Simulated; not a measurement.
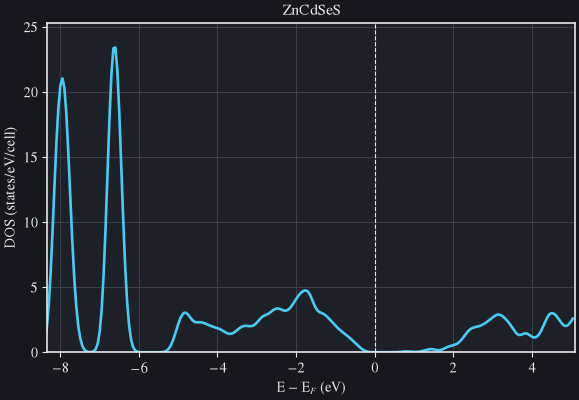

Density of states. Energies are counted from the Fermi level. The curve is built from the levels of the k mesh with Gaussians 0.3 eV wide, which also blur the band edges.

Structure: ZnCdSeS, space group P3m1, 4 atoms in the cell, biaxial (xy) strain +2.6%.

Computed with an electronic-structure code: DFT, PBE, plane waves, PAW, no spin polarisation, 12×12×4 k mesh, 420 eV cutoff, Fermi-Dirac smearing of 0.02 eV.

### Is there a gap at the Fermi level, and how wide?

There is a gap; over the k points computed it is 0.65 eV (direct among those points).

### How wide is the upper valence band?

The upper group of valence states starts about 4.8 eV under the valence-band top (which lies at −0.3 eV on this axis), with a gap beneath it; it holds about 12 electrons a cell.

Time and hardware: a run of the PBE single point behind this (4 atoms in its input) took 12 s on 4 threads of Arm Neoverse N1, with a peak memory of 0.58 GiB. The host was shared, so the time is rough. The program was a development build.
